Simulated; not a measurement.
Given this structure:

```xyz
6
Lattice="3.1901 0.0000 0.0000 0.0000 3.1901 0.0000 0.0000 0.0000 7.8214" Properties=species:S:1:pos:R:3 pbc="T T T"
Si    0.0000    0.0000    2.6206
Si    1.5950    1.5950    1.2901
Mo    0.0000    0.0000    0.0000
Si    1.5950    1.5950    6.5313
Si    0.0000    0.0000    5.2008
Mo    1.5950    1.5950    3.9107
```

> Characterise the structure given above.

Composition: Si2Mo. The symmetry is that of I4/mmm (No. 139), on a body-centred tetragonal lattice. Atoms per cell: 6 (4 Si, 2 Mo). Mo bonds to ten Si at 2.60 to 2.62 Å. Not all metal-metal contacts are counted. The bonds build a three-dimensional framework.

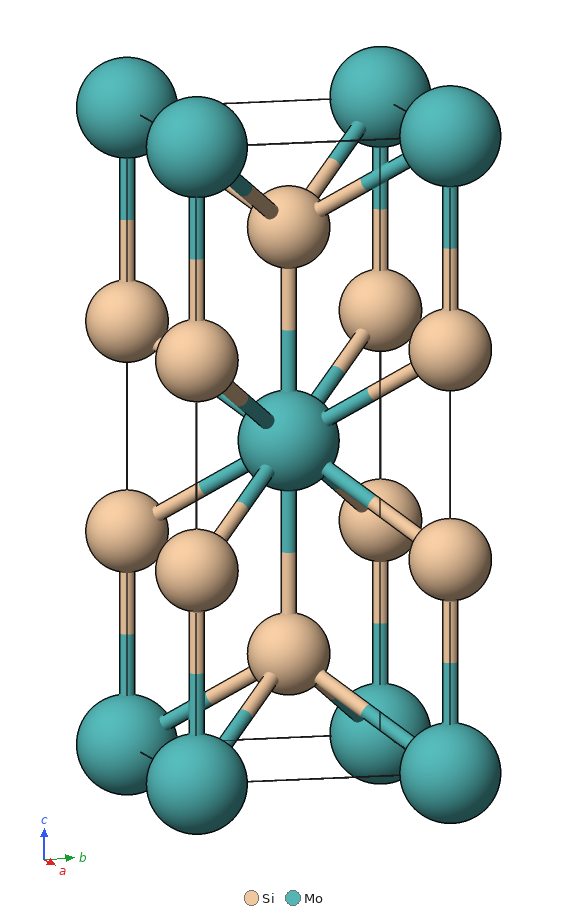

An orthographic ball-and-stick view of the structure, slightly off an axis. Thin lines show the conventional unit cell, with boundary atoms drawn in all their periodic places.

The structure comes from a structure as deposited in the Crystallography Open Database. The final geometry of a relaxation with the program, DFT PBEsol, scalar-relativistic, plane waves, PAW is shown.

Timing: a run of the PBEsol cell relaxation behind this (3 atoms in its input) took 3.2 min on one thread of Arm Neoverse N1, with a peak memory of 0.56 GiB. Launch command: `dft run input.yaml --threads 1 --pin off --max-ram 2560MiB --backend cpu --events-out ev --progress --plain --runs-dir out`. The host was shared, and the program was a development build.
